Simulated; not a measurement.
Input file:

```
crystal:
  lattice:
    - [3.6101910978, 0.0, 0.0]
    - [-1.8050955489, 3.1265172032, 0.0]
    - [0.0, 0.0, 5.3877221333]
  atoms:
    - { symbol: Mn, position: [0.0, 0.0, 0.0], spin: 2.66 }
    - { symbol: Mn, position: [0.0, 0.0, 0.5], spin: 2.66 }
    - { symbol: As, position: [0.3333333333, 0.6666666667, 0.25] }
    - { symbol: As, position: [0.6666666667, 0.3333333333, 0.75] }
basis:
  ecutwfc: 420
kpoints:
  mp_grid: { grid: [12, 12, 8] }
hamiltonian:
  xc: pbesol
scf:
  occupations: { method: gaussian, width: 0.1 }
output:
  forces: true
  stress: true
  eigenvalues: true
  populations: true
  write_density: true
  write_potential: true
  elf: true
  volumetric_format: npy
magnetization:
  spin_polarized: true
relax:
  adjacent_minimum: "off"
  f_tol: 0.01
  max_steps: 30
  cell: { stress_tol: 0.1, fix: [volume] }
```

Command:

```sh
dft run input.yaml --threads 1 --pin off --max-ram 2560MiB --backend cpu --events-out ev --progress --plain --runs-dir out
```

Below, planes, directions and counts refer to the conventional cell (a = 3.61 Å, b = 3.61 Å, c = 5.39 Å, α = 90.00°, β = 90.00°, γ = 120.00°).

Space group P6₃/mmc; changed on purpose from its base cell (volume × 1.03, shape and atoms relaxed); computed pressure about −3 GPa in this cell; spin-polarised.

Theory: DFT PBEsol, scalar-relativistic, plane waves, PAW.

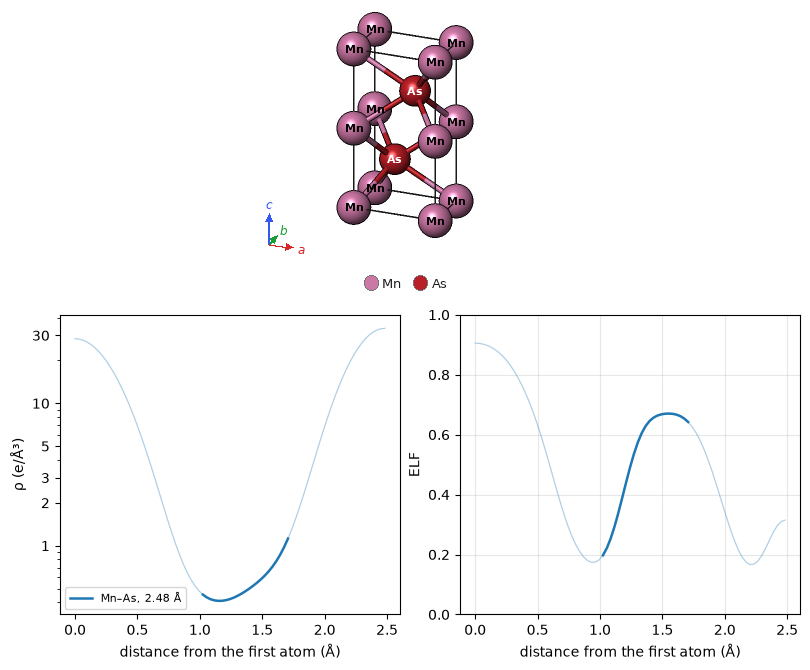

MnAs. Valence electron density and electron localisation function along straight lines between neighbouring atoms. Thin, pale parts lie inside the atomic spheres. The structure is drawn too.

In a PAW calculation such maps are meaningful between the atoms, not at the nuclei.

What can be read from the curves?

Mn–As (2.48 Å): ρ at the midpoint is about 0.42 e/Å³; the ELF is about 0.50 at the midpoint.

A run of the PBEsol fixed-volume relaxation behind this (4 atoms in its input) took 2.5 min of wall time on one thread of Intel Xeon at 2.5 GHz (Skylake/Cascade Lake), with a peak memory of 0.66 GiB. The host was shared with other jobs. The program was a development build.
